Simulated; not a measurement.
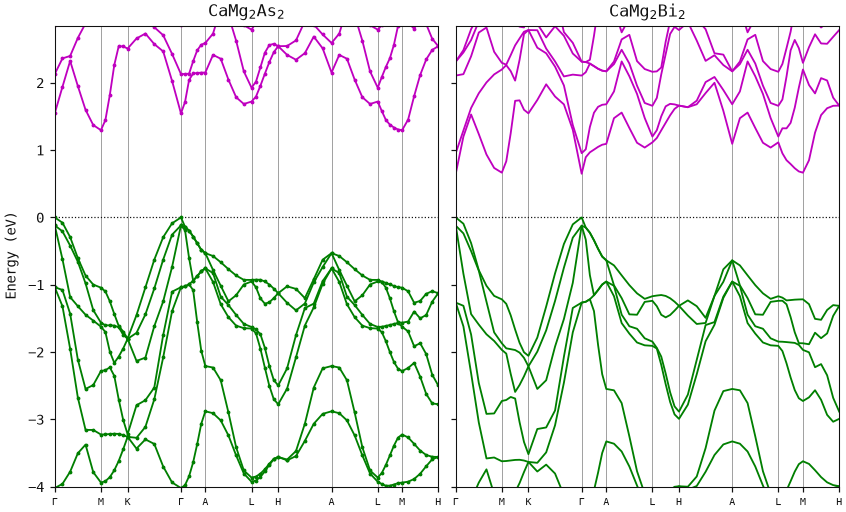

Band structures of two compounds with space group P-3m1 and 5 atoms in the cell that differ in one element, each in its own cell. Zero is the valence-band top, or the Fermi level for a metal. Level of theory: DFT with PBE, PAW plane waves, no spin polarisation.

Question: What does putting Bi in place of As do to the gap?

Answer: Gaps along the path: CaMg2As2 1.30 eV (indirect), at 23.8 Å³ per atom; CaMg2Bi2 0.65 eV (direct), at 29.1 Å³ per atom. Going from As to the heavier Bi narrows the gap by 0.65 eV.

Spin-orbit coupling is left out, which matters for Bi.

Cost: of two timed runs behind this (inputs of 5 atoms), the shorter took 40 s of wall time and the longer 50 s, on one thread (processor not recorded). The program was a development build.
